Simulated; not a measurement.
# TiSe (P6_3/mmc): reference runs, part 2 of 2

The steps go on from the part before.

## 6. Single point, PBEsol, 16.72 Å³/atom (volume scaled by 0.98)

input.yaml

```yaml
crystal:
  lattice:
    - [3.5351133742, 0.0, 0.0]
    - [-1.7675566871, 3.0614979874, 0.0]
    - [0.0, 0.0, 6.1782537757]
  atoms:
    - { symbol: Se, position: [0.6666666667, 0.3333333333, 0.75] }
    - { symbol: Se, position: [0.3333333333, 0.6666666667, 0.25] }
    - { symbol: Ti, position: [0.0, 0.0, 0.5] }
    - { symbol: Ti, position: [0.0, 0.0, 0.0] }
hamiltonian:
  xc: pbesol
  pseudopotentials: { kind: paw }
kpoints:
  mp_grid: { grid: [9, 9, 5] }
scf:
  occupations: { method: fermi_dirac, width: 0.05 }
output:
  forces: true
  stress: true
  eigenvalues: true
```

Potentials or basis: built-in PAW.

Run with:

```console
dft run input.yaml --threads 2 --pin off --max-ram 5632MiB --backend cpu --events-out ev --progress --plain --runs-dir out
```

Standard output:

```text
Warning: RAYON_NUM_THREADS=2 ignored (pool sized by the plan → 2); use --threads N
Engine: dft, x86_64-unknown-linux-gnu
Pseudopotentials: kind: paw
Pseudopotential: Se, paw, valence charge 16, recommended cutoff 420 eV (normal), Se.paw
Pseudopotential: Ti, paw, valence charge 12, recommended cutoff 420 eV (normal), Ti.paw
Functional definition: PBEsol
  exchange = pbesol_x
  correlation = pbesol_c
Crystal: 4 atoms, lattice volume = 66.866 Å³
Basis set: ecut = 420 eV, 1299 PW (Γ), exchange–correlation on 48×48×90 points (8 copies of the dense FFT grid, shifted against one another)
Bands: 34, of which v1, the nominal top of the filled ones, is band 28 counted from 1 (27 counted from 0)
Symmetry: 24 space group operations
Space group: P63/mmc (ITA 194), of the structure as read, at distance tolerance 4.1e-5 Å
k-points: 36 of 405
Non-local potential: Se, projectors of the file, l = 0: 2, l = 1: 2, l = 2: 3, l = 3: 1
Non-local potential: Ti, projectors of the file, l = 0: 3, l = 1: 2, l = 2: 3, l = 3: 1
PAW form: soft (Blöchl's): semilocal exchange-correlation on the pseudo side does not see the compensation charge
PAW frozen core: Se, regenerated for the run's functional, and the local potential with it (the file was generated under x = pbe(κ = 0.804, μ = 0.2195149727645171), c = pbe(β = 0.06672455060314922))
PAW frozen core: Ti, regenerated for the run's functional, and the local potential with it (the file was generated under x = pbe(κ = 0.804, μ = 0.2195149727645171), c = pbe(β = 0.06672455060314922))
PAW one-centre angular grid: Se, 590 points (default); XC on 64 Gauss nodes
PAW one-centre angular grid: Ti, 590 points (default); XC on 64 Gauss nodes
Initial density: superposition of atomic densities (neutral atoms: chi_scale 0, normalization atom), corrected by the library's trained network
Initial wavefunctions: pseudopotential atomic-orbital guess
Functional: x = pbesol(κ = 0.804, μ = 0.12345679012345678), c = pbesol(β = 0.046)
SCF iter   1: F=—  HF=-15800.785415 eV  |F-HF|=—  |Δ(HF+E_count)|=         —  Δρ=6.23e-3  dr2=2.23e-2  ethr=1.77e-3  ⟨swp⟩=5.5  Hψ=4613  notcnv=0
preconditioner: auto → Kerker (q_TF=auto, 2.649 Å⁻¹)  [metal: Δε(μ)=0.034 eV  Ē_g=7.428 eV  σ=0.050 eV  W_gap=0.17  n_scr=22 (ndim 8)  ℏωp=20.3 eV  f_vac=0.000  D(μ)=3.86/eV (n_scr^D=36)]
SCF iter   2: F=—  HF=-15800.779190 eV  |F-HF|=—  |Δ(HF+E_count)|=   6.22e-3  Δρ=2.65e-3  dr2=4.13e-3  ethr=3.98e-5  ⟨swp⟩=2.7  Hψ=2473  notcnv=0
SCF iter   3: F=—  HF=-15800.778297 eV  |F-HF|=—  |Δ(HF+E_count)|=   8.93e-4  Δρ=8.19e-4  dr2=4.92e-4  ethr=7.38e-6  ⟨swp⟩=2.1  Hψ=1511  notcnv=0
SCF iter   4: F=—  HF=-15800.778208 eV  |F-HF|=—  |Δ(HF+E_count)|=   8.94e-5  Δρ=1.76e-4  dr2=2.39e-5  ethr=8.78e-7  ⟨swp⟩=2.0  Hψ=1588  notcnv=0
SCF iter   5: F=—  HF=-15800.778222 eV  |F-HF|=—  |Δ(HF+E_count)|=   1.45e-5  Δρ=4.83e-5  dr2=1.99e-6  ethr=4.26e-8  ⟨swp⟩=2.0  Hψ=1550  notcnv=0
SCF iter   6: F=—  HF=-15800.778222 eV  |F-HF|=—  |Δ(HF+E_count)|=   1.22e-7  Δρ=1.57e-5  dr2=1.89e-7  ethr=3.56e-9  ⟨swp⟩=2.3  Hψ=1684  notcnv=0
SCF iter   7: F=-15800.778222 eV  HF=-15800.778222 eV  |F-HF|=4.13e-8  |Δ(HF+E_count)|=   1.12e-8  Δρ=5.19e-6  dr2=2.46e-8  ethr=1.79e-10  ⟨swp⟩=4.0  Hψ=4291  notcnv=0
SCF 1 converged in 7 iterations: F = -15800.778222 eV  dr2 = 2.46e-8
SCF converged after 7 iterations
Free energy (F): -15800.778222 eV
Harris-Foulkes:  -15800.778222 eV  (|F-HF|=4.13e-8)
Internal energy: -15800.745496 eV  (E = F + TS)
E sigma→0 (E₀):  -15800.761859 eV
Entropy (-TS):   -0.032726 eV (-8.181 meV/atom)
Fermi energy:    14.939895 eV
--- Per-component energies (eV) ---
  E_band       = -894.499475
  E_kinetic    = 792.593931
  E_local      = -5663.592087  (includes V_loc(G=0)·N_el)
  E_nonlocal   = -1163.415785
  E_hartree    = 2747.226678
  E_xc         = -405.063541
  E_vxc        = -446.043081  (∫ρ·V_xc dr)
  E_paw        = -5783.009498  (= ΣΔE_a)
  E_vpaw       = 91.509678  (= ΣTr[D̂ρ^β])
  E_aug_tail   = -0.001035  (compensation charges beyond the density's cutoff)
  E_ewald      = -6327.779829
  E_core_change = 2.295669  (= ΣΔE_core)
  E_smearing   = -0.032726  (= −TS)
  E_closure    = 0.000000  (closes the sum)
  Σ components = -15800.778222   (vs F -15800.778222, Δ=0.00e0)
--- Forces (eV/Å), atoms counted from 1 ---
  atom   1  Se    -0.00000000    -0.00000000     0.00000000
  atom   2  Se     0.00000000     0.00000000    -0.00000000
  atom   3  Ti     0.00000000     0.00000000     0.00000000
  atom   4  Ti     0.00000000     0.00000000    -0.00000000
  max |Σ_I F_I| component: 9.25e-18 eV/Å
--- Stress (GPa, compression-positive) ---
       -1.752728       0.000000      -0.000000
        0.000000      -1.752728       0.000000
       -0.000000       0.000000       9.204441
  P = ⅓ Tr σ = 1.8997 GPa (18.997 kbar)
--- Band table (eV; the first three rows and the last of 36) ---
  k-point 0: bands = ["-42.1578", "-42.1348", "-34.0042", "-34.0042", "-34.0038", "-34.0038", "-33.9952", "-33.9947", "-33.9920", "-33.9920", "-33.9917", "-33.9917", "-18.6734", "-18.5698", "-18.5698", "-18.5428", "-18.5428", "-18.4155", "-1.0278", "0.4426", "7.1934", "10.6693", "10.6693", "12.6398", "12.9782", "13.3062", "13.3062", "14.4623", "14.4623", "14.4942", "14.4942", "16.1570", "16.1570", "17.3736"]
  k-point 1: bands = ["-42.1556", "-42.1370", "-34.0042", "-34.0042", "-34.0039", "-34.0039", "-33.9951", "-33.9948", "-33.9920", "-33.9920", "-33.9917", "-33.9917", "-18.6493", "-18.5672", "-18.5672", "-18.5454", "-18.5454", "-18.4407", "-0.9154", "0.2603", "7.5809", "10.8057", "10.8057", "11.4988", "12.6829", "12.6829", "13.7588", "14.5661", "14.5661", "15.0940", "15.0940", "16.1366", "16.1366", "16.6378"]
  k-point 2: bands = ["-42.1499", "-42.1427", "-34.0041", "-34.0041", "-34.0040", "-34.0040", "-33.9950", "-33.9949", "-33.9919", "-33.9919", "-33.9918", "-33.9918", "-18.5856", "-18.5605", "-18.5605", "-18.5521", "-18.5521", "-18.5059", "-0.6010", "-0.1598", "8.6045", "10.0008", "11.2084", "11.2084", "11.8546", "11.8546", "14.6035", "14.8520", "14.8520", "15.2078", "15.2078", "15.5797", "16.8179", "16.8179"]
  k-point 35: bands = ["-42.1408", "-42.1340", "-34.0047", "-34.0047", "-34.0039", "-34.0036", "-33.9939", "-33.9939", "-33.9906", "-33.9905", "-33.9905", "-33.9903", "-18.6335", "-18.6335", "-18.6206", "-18.6206", "-18.5540", "-18.4811", "0.7369", "0.7369", "8.5649", "8.5649", "8.9183", "9.5460", "10.1898", "10.1898", "14.6651", "14.6651", "15.5381", "15.9802", "16.2710", "16.2710", "16.6873", "16.6873"]
```

It took 1.5 s on 2 threads of Intel Xeon 6975P-C (Granite Rapids), shared host; peak memory 0.41 GiB.

Results:

| Property | Result |
| --- | --- |
| Free energy | -15800.7782 eV |
| Pressure | 1.9 GPa |
| Band gap on the k mesh | none (metal or under the smearing width) |

## 7. Single point, PBEsol, 17.06 Å³/atom

Changes to input.yaml since step 6:

```diff
@@ -2,5 +2,5 @@
   lattice:
-    - [3.5351133742, 0.0, 0.0]
-    - [-1.7675566871, 3.0614979874, 0.0]
-    - [0.0, 0.0, 6.1782537757]
+    - [3.559, 0.0, 0.0]
+    - [-1.7795, 3.0821844121, 0.0]
+    - [0.0, 0.0, 6.22]
   atoms:
```

Run with:

```console
dft run input.yaml --threads 2 --pin off --max-ram 5632MiB --backend cpu --events-out ev --progress --plain --runs-dir out
```

It took 2 s on 2 threads of Intel Xeon 6975P-C (Granite Rapids), shared host; peak memory 0.41 GiB.

The run converged. Its results:

```
Free energy            : -15800.7834 eV
Pressure               : -0.6 GPa
Band gap on the k mesh : none (metal or under the smearing width)
```

## 8. Single point, PBEsol, 17.40 Å³/atom (volume scaled by 1.02)

Changes to input.yaml since step 7:

```diff
@@ -2,5 +2,5 @@
   lattice:
-    - [3.559, 0.0, 0.0]
-    - [-1.7795, 3.0821844121, 0.0]
-    - [0.0, 0.0, 6.22]
+    - [3.5825702233, 0.0, 0.0]
+    - [-1.7912851117, 3.1025968243, 0.0]
+    - [0.0, 0.0, 6.2611932535]
   atoms:
```

Run with:

```console
dft run input.yaml --threads 2 --pin off --max-ram 5632MiB --backend cpu --events-out ev --progress --plain --runs-dir out
```

It took 1.9 s on 2 threads of Intel Xeon 6975P-C (Granite Rapids), shared host; peak memory 0.42 GiB.

It converged, with:

```yaml
Free_energy: -15800.7679 eV
Pressure: -2.9 GPa
Band_gap_on_the_k_mesh: none (metal or under the smearing width)
```

## 9. Single point, PBEsol, 17.74 Å³/atom (volume scaled by 1.04)

Changes to input.yaml since step 8:

```diff
@@ -2,5 +2,5 @@
   lattice:
-    - [3.5825702233, 0.0, 0.0]
-    - [-1.7912851117, 3.1025968243, 0.0]
-    - [0.0, 0.0, 6.2611932535]
+    - [3.6058343182, 0.0, 0.0]
+    - [-1.8029171591, 3.1227441214, 0.0]
+    - [0.0, 0.0, 6.3018514918]
   atoms:
```

Potentials or basis: built-in PAW.

Run with:

```console
dft run input.yaml --threads 2 --pin off --max-ram 5632MiB --backend cpu --events-out ev --progress --plain --runs-dir out
```

It took 2.3 s on 2 threads of Intel Xeon 6975P-C (Granite Rapids), shared host; peak memory 0.42 GiB.

It converged, with:

- Free energy: -15800.7341 eV
- Pressure: -5.0 GPa
- Band gap on the k mesh: none (metal or under the smearing width)

## 10. Single point, PBEsol, 18.08 Å³/atom (volume scaled by 1.06)

Changes to input.yaml since step 9:

```diff
@@ -2,5 +2,5 @@
   lattice:
-    - [3.6058343182, 0.0, 0.0]
-    - [-1.8029171591, 3.1227441214, 0.0]
-    - [0.0, 0.0, 6.3018514918]
+    - [3.628802035, 0.0, 0.0]
+    - [-1.8144010175, 3.1426347476, 0.0]
+    - [0.0, 0.0, 6.3419917555]
   atoms:
```

Run with:

```console
dft run input.yaml --threads 2 --pin off --max-ram 5632MiB --backend cpu --events-out ev --progress --plain --runs-dir out
```

Wall time 2.2 s (2 threads of Intel Xeon 6975P-C (Granite Rapids), shared host); peak memory 0.42 GiB.

The run converged. Its results:

| Property | Result |
| --- | --- |
| Free energy | -15800.6838 eV |
| Pressure | -6.8 GPa |
| Band gap on the k mesh | none (metal or under the smearing width) |

## 11. Equation of state, PBEsol

Potentials or basis: built-in PAW.

No new run: the results of the series are fitted here.

What came out:

- Equilibrium volume: 16.97 Å³/atom
- Bulk modulus at fixed shape and positions: 123 GPa
- Pressure derivative of the bulk modulus: 4.5

Energy against volume, from the lowest point:
| volume (Å³/atom) | energy (meV/atom) |
| --- | --- |
| 16.034 | 21.72 |
| 16.375 | 8.30 |
| 16.716 | 1.28 |
| 17.058 | 0.00 |
| 17.399 | 3.86 |
| 17.740 | 12.32 |
| 18.081 | 24.90 |

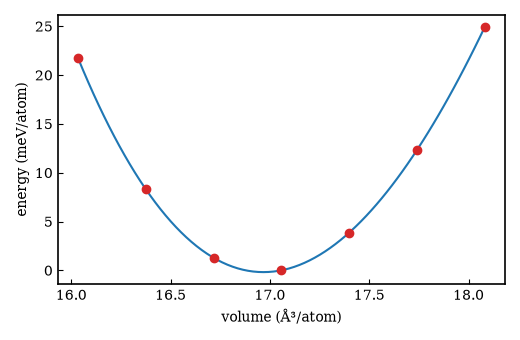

Energy against volume with the fitted curve.

Caveat: the cell was scaled at fixed shape and fractional positions, which overstates the stiffness of a crystal with free parameters, most of all of layers and chains.

## 12. Overview

```csv
task,cell,gap on the mesh (eV),pressure (GPa)
single point,as given,none,-0.6
single point,"atoms moved at random, drawn with an rms of 0.05 Å",none,-0.4
equation of state,as given,-,-
```

Alike in all rows: level PBEsol; potentials or basis built-in PAW; no spin polarisation; k mesh 9 × 9 × 5; cutoff (eV) 420; smearing fermi-dirac 0.05 eV.

Caveats: the cell was scaled at fixed shape and fractional positions, which overstates the stiffness of a crystal with free parameters, most of all of layers and chains (some runs).

Total energies depend on the potentials used, so only differences within one code and one set of settings carry meaning.
